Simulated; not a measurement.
**Ti12Si (slab): density, localisation and related maps**

```cif
data_structure
_symmetry_space_group_name_H-M 'P 1'
_symmetry_Int_Tables_number 1
_cell_length_a 5.8151
_cell_length_b 5.8151
_cell_length_c 19.9935
_cell_angle_alpha 90.000
_cell_angle_beta 90.000
_cell_angle_gamma 120.000
_cell_volume 585.51
loop_
_atom_site_label
_atom_site_type_symbol
_atom_site_fract_x
_atom_site_fract_y
_atom_site_fract_z
_atom_site_occupancy
Ti1 Ti 0.33333 0.16667 0.20006 1
Ti2 Ti 0.33333 0.66667 0.20006 1
Ti3 Ti 0.83333 0.16667 0.20006 1
Ti4 Ti 0.83333 0.66667 0.20006 1
Ti5 Ti 0.16667 0.33333 0.31244 1
Ti6 Ti 0.16667 0.83333 0.31244 1
Ti7 Ti 0.66667 0.33333 0.31244 1
Ti8 Ti 0.66667 0.83333 0.31244 1
Ti9 Ti 0.00000 0.00000 0.42481 1
Ti10 Ti 0.00000 0.50000 0.42481 1
Ti11 Ti 0.50000 0.00000 0.42481 1
Ti12 Ti 0.50000 0.50000 0.42481 1
Si1 Si 0.00000 0.08333 0.53846 1
```

Relaxed with some atoms or directions held in place (force components of up to 1.7 eV/Å remain); computed without spin polarisation; PAW files of the earlier set (soft_1).

Level of theory: DFT PBE, scalar-relativistic, plane waves, PAW.

The density is the valence pseudo-density of a PAW calculation; it isn't the true density close to the nuclei.

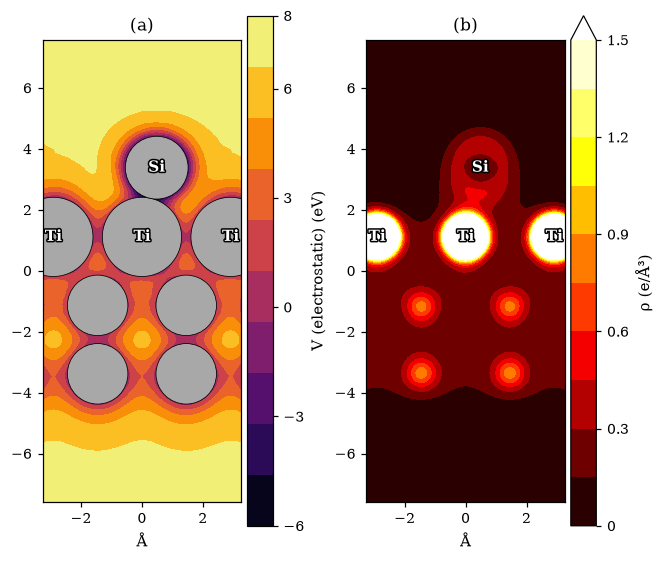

Figure 1. (a) electrostatic potential (local pseudopotential plus Hartree) felt by an electron; (b) valence pseudo-density on the (100) plane of the calculation cell, a cut from vacuum to vacuum. Grey discs cover the atomic cores in the potential map.

Q: Describe what can be read from this map.

A:
- The plane passes through Ti and Si nuclei.
- Atoms just off the plane (Ti, 0.8 Å away) can leave unmarked features too.
- Ti–Si (2.32 Å): ρ is about 0.47 e/Å³ halfway.
- Ti–Ti (2.91 Å): ρ at the midpoint is about 0.19 e/Å³.
- The density dies away to nearly zero in the vacuum.
- Outside the cores the potential energy rises away from the atoms and is highest in the vacuum; its zero is arbitrary.

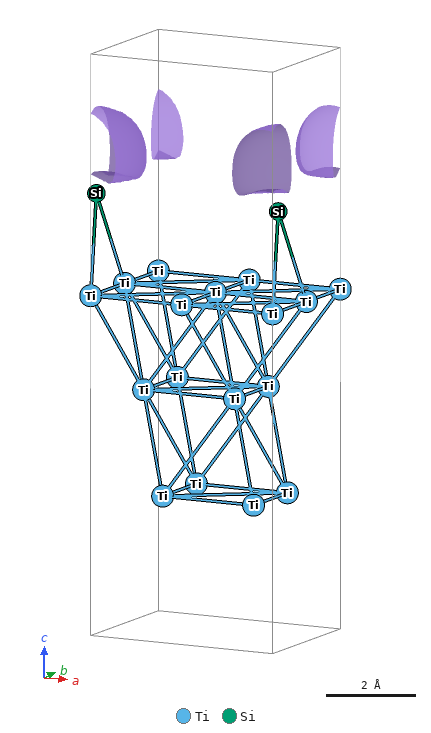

Figure 2. Isosurface of the electron localisation function at 0.85 (purple), seen at an oblique angle. Only the valence region is drawn (cores and ρ < 0.01 e/Å³ removed). Sticks mark near contacts.

Q: Identify the bonds, lone pairs and shells in this picture.

A: The ELF exceeds this value in one lobe on Si, pointing away from the bonds (lone pairs), counted in one cell of 13 atoms. Counts are for one cell; the picture repeats the cell along the surface.


Ti–Si (2.32 Å): the ELF peaks at about 0.65 in the valence shell of Si, 0.8 Å from its nucleus, and is about 0.40 at the midpoint. Ti–Ti (2.80 Å): the ELF is about 0.20 at the midpoint; no shared electron pair shows on this line.

Q: Does the calculation give a band gap?

A: It is metallic or semimetallic at this level of theory: no gap opens.

Timing: the PBE relaxation behind this (13 atoms in its input) took 40 s on 2 threads of AMD EPYC 9R45 (Zen 5), with a peak memory of 1.5 GiB. Launch command: `dft run input.yaml --threads 2 --pin off --max-ram 6144MiB --backend cpu --events-out ev --progress --plain --runs-dir out`. The host was shared, so the time is rough. The program was a development build.
